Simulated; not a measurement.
Consider Cs2CoS2.

Space group Ibam; not relaxed (largest force 0.4 eV/Å); the calculation finds a residual pressure of about −2 GPa at this fixed cell; spin-polarised. Net moment 6.0 μB in the 10-atom cell of the calculation; other magnetic orders weren't tried. The cell comes from a database of computed structures, not from a measurement.

```
Cs Co S
1.0
     7.39302    0.00000    0.00000
     0.00000   13.90910    0.00000
     0.00000    0.00000    6.25323
Cs Co S
8 4 8
Direct
  0.83114 0.35225 0.50000
  0.33114 0.85225 0.00000
  0.66886 0.14775 0.00000
  0.16886 0.64775 0.50000
  0.33114 0.14775 0.50000
  0.83114 0.64775 0.00000
  0.16886 0.35225 0.00000
  0.66886 0.85225 0.50000
  0.00000 0.00000 0.25000
  0.50000 0.50000 0.75000
  0.00000 0.00000 0.75000
  0.50000 0.50000 0.25000
  0.83857 0.08898 0.50000
  0.33857 0.58898 0.00000
  0.66143 0.41102 0.00000
  0.16143 0.91102 0.50000
  0.16143 0.08898 0.00000
  0.66143 0.58898 0.50000
  0.33857 0.41102 0.50000
  0.83857 0.91102 0.00000
```

Method: DFT PBEsol, scalar-relativistic, plane waves, PAW.

**How does the converged density differ from a superposition of free atoms?**

Co–S (2.32 Å): Δρ is +0.08 e/Å³ at the midpoint, with a peak of 0.09 e/Å³ 1.0 Å from S: bond charge of a polar bond. Co–Co (3.13 Å): Δρ is about zero at the midpoint. Cs–S (3.47 Å): Δρ is about zero at the midpoint, so little or no bond charge builds up halfway. Co–Cs (3.56 Å): Δρ is −0.014 e/Å³ at the midpoint. Over the whole cell, outside the masked cores, the largest gain, 0.09 e/Å³, lies 1.0 Å from a sulfur nucleus and 1.3 Å from a cobalt one, and the largest loss lies at the edge of the masked core of Co. The rearranged charge, half the integral of |Δρ|, is about 0.20 e an atom. Bader charges: Cs +0.75, Co +0.66 and S −1.08 e.

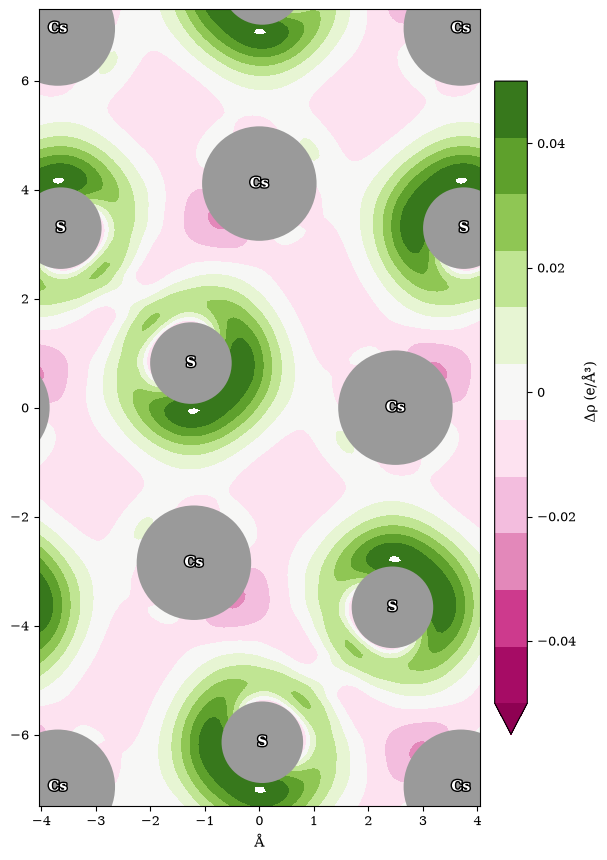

Computed deformation density: a map on the (001) plane of the conventional cell, with grey discs over the atomic cores.

Cores are masked to 1.0 Å (Cs), 0.8 Å (Co) and 0.7 Å (S).

Core electrons are frozen (PAW), so the fields are smoothed inside the atomic spheres.

The run behind this (10 atoms in its input) took 5.4 min of wall time on 2 threads of Arm Neoverse N1. Launch command: `dft run input.yaml --threads 2 --pin off --max-ram 4096MiB --backend cpu --events-out ev --progress --plain --runs-dir out`. The host was shared with other jobs. The program was a development build.
